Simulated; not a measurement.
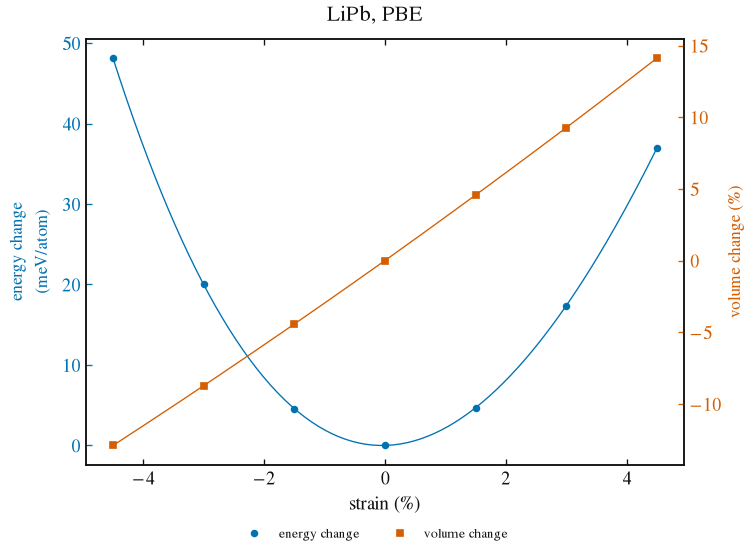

**Figure.** Energy change and volume change against strain for LiPb, space group Pm-3m (No. 221).

The energy rises on both sides of the starting structure, which is therefore the lowest of these points. The energy change is 48.12 meV/atom at strain −4.5 % and 36.91 meV/atom at 4.5 %; the lowest computed point is at strain 0.0 % (0.00 meV/atom), and no other minimum shows. The volume change rises from −12.90 % at strain −4.5 % to 14.12 % at 4.5 %. The solid is metallic at every point.

Computed with an electronic-structure code: energy, stress and cell of a relaxed crystal along a series of strains, atoms and what the cell freedom names relaxed within the symmetry; plane waves with PAW datasets, Γ-centred k mesh; energies extrapolated to zero smearing. Level: PBE, no spin polarisation.

- wave cutoff: 420 eV
- k mesh: 12×12×12
- occupations: Gaussian
- smearing width: 0.1 eV
- strain kind: isotropic
- cell freedom: cell held, all vectors scaled

Cell as given: a = 3.576 Å, b = 3.576 Å, c = 3.576 Å, α = 90.00°, β = 90.00°, γ = 90.00°; 2 atoms.

Cost: 7 timed runs behind this (PBE single point; inputs of 2 atoms) took 2.7 to 3.8 s of wall time each (median 3 s), on one thread (processor not recorded). The program was a development build.
